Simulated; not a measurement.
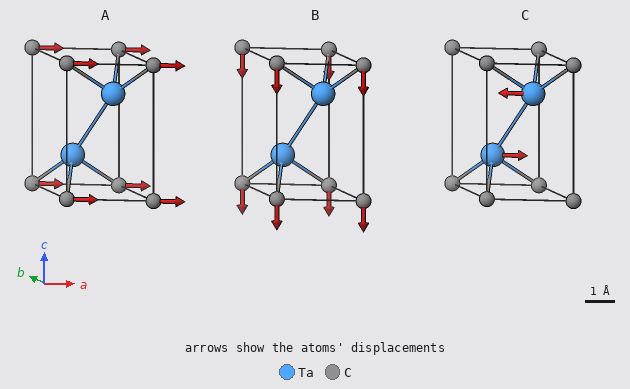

Modes of solid Ta$_{2}$C, space group P-3m1 (No. 164), at the zone centre (one member of each degenerate set). The red arrows give the relative displacements of the atoms. A ball-and-stick model of the cell of the calculation, seen slightly off an axis.

Computed with an electronic-structure code, DFT LDA, scalar-relativistic, plane waves, PAW.

The frequencies depend somewhat on the k-mesh and the smearing.

Question: Which are infrared-active and which Raman-active?

Answer: A is E_u, infrared-active by symmetry (674 cm⁻¹). B is A₂u, infrared-active by symmetry (655 cm⁻¹). C is E_g, Raman-active by symmetry (130 cm⁻¹). The crystal has a centre of inversion, so no mode is both. In a metal the free carriers screen the infrared response.

A run of the LDA phonon calculation behind this took 4.6 min of wall time on one thread of Arm Neoverse V2, with a peak memory of 2 GiB. The host was shared, so the time is rough. The program was a development build.
